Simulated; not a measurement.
# W2C: from a guess to a relaxed structure

Aim: relax a trial structure of W2C and see where it ends.

Program: an electronic-structure code. Level of theory: DFT PBE, scalar-relativistic, plane waves, PAW. These are calculated values, not measurements.

### Step 1. The structure to begin with

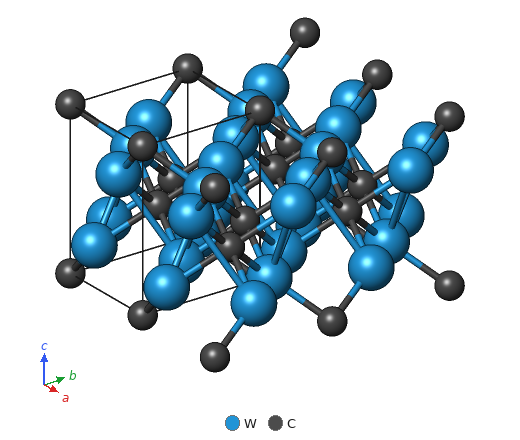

Start, viewed slightly off an axis; tungsten blue, carbon dark grey. 2×2×1 cells are drawn. Atoms on the faces are drawn again on the opposite ones.

Structure file:

```cif
data_structure
_symmetry_space_group_name_H-M 'P-31m'
_symmetry_Int_Tables_number 162
_cell_length_a 5.2569
_cell_length_b 5.2569
_cell_length_c 4.7794
_cell_angle_alpha 90.000
_cell_angle_beta 90.000
_cell_angle_gamma 120.000
_cell_volume 114.38
loop_
_atom_site_label
_atom_site_type_symbol
_atom_site_symmetry_multiplicity
_atom_site_Wyckoff_symbol
_atom_site_fract_x
_atom_site_fract_y
_atom_site_fract_z
_atom_site_occupancy
W1 W 6 k 0.66797 0.66797 0.24790 1
C1 C 1 a 0.00000 0.00000 0.00000 1
C2 C 2 d 0.66667 0.33333 0.50000 1
```

The start is a polymorph listed in a database, not an invented cell.

### Step 2. A first look at the guess

Contents of input.yaml:

```yaml
crystal:
  lattice:
    - [5.25685395, 0.0, 0.0]
    - [-2.62842698, 4.55256907, 0.0]
    - [0.0, 0.0, 4.77941179]
  atoms:
    - { symbol: W, position: [0.667974, 0.667974, 0.247896] }
    - { symbol: W, position: [0.332026, 0.332026, 0.752104] }
    - { symbol: W, position: [0.0, 0.332026, 0.247896] }
    - { symbol: W, position: [0.332026, 0.0, 0.247896] }
    - { symbol: W, position: [0.667974, 0.0, 0.752104] }
    - { symbol: W, position: [0.0, 0.667974, 0.752104] }
    - { symbol: C, position: [0.0, 0.0, 0.0] }
    - { symbol: C, position: [0.66666667, 0.33333333, 0.5] }
    - { symbol: C, position: [0.33333333, 0.66666667, 0.5] }
basis:
  ecutwfc: 420
kpoints:
  mp_grid: { grid: [6, 6, 4] }
hamiltonian:
  xc: pbe
scf:
  occupations: { method: gaussian, width: 0.1 }
  lower_state_search: "off"
output:
  forces: true
  stress: true
  eigenvalues: true
```

On the command line:

```console
$ dft run input.yaml --threads 1 --pin off --max-ram 2560MiB --backend cpu --events-out ev --progress --plain --runs-dir out
```

Output, shortened:

```text
[...]
SCF converged after 6 iterations
Free energy (F): -63061.893228 eV
[...]
E sigma→0 (E₀):  -63061.873603 eV
Entropy (-TS):   -0.039250 eV (-4.361 meV/atom)
Fermi energy:    21.160021 eV
[...]
--- Forces (eV/Å), atoms counted from 1 ---
  atom   1  W      0.04544668     0.07871596    -0.04154565
  atom   2  W     -0.04544668    -0.07871596     0.04154565
  atom   3  W      0.04544668    -0.07871596    -0.04154565
  atom   4  W     -0.09089336    -0.00000000    -0.04154565
  atom   5  W      0.09089336     0.00000000     0.04154565
  atom   6  W     -0.04544668     0.07871596     0.04154565
  atom   7  C      0.00000000     0.00000000    -0.00000000
  atom   8  C      0.00000000     0.00000000     0.00000000
[...]
--- Stress (GPa, compression-positive) ---
       -1.988033       0.000000       0.000000
        0.000000      -1.988033       0.000000
        0.000000       0.000000      -1.719898
  P = ⅓ Tr σ = -1.8987 GPa (-18.987 kbar)
--- Band table (eV; the first three rows and the last of 24) ---
[...]
```

It took 4.2 s on 1 thread of Intel Xeon 6975P-C (Granite Rapids), shared host; peak memory 0.47 GiB.

Read-out: pressure -1.9 GPa, largest force 0.10 eV/Å, gap on this mesh none (metal). The coarse relaxation is skipped.

[end of part 1 of 3]
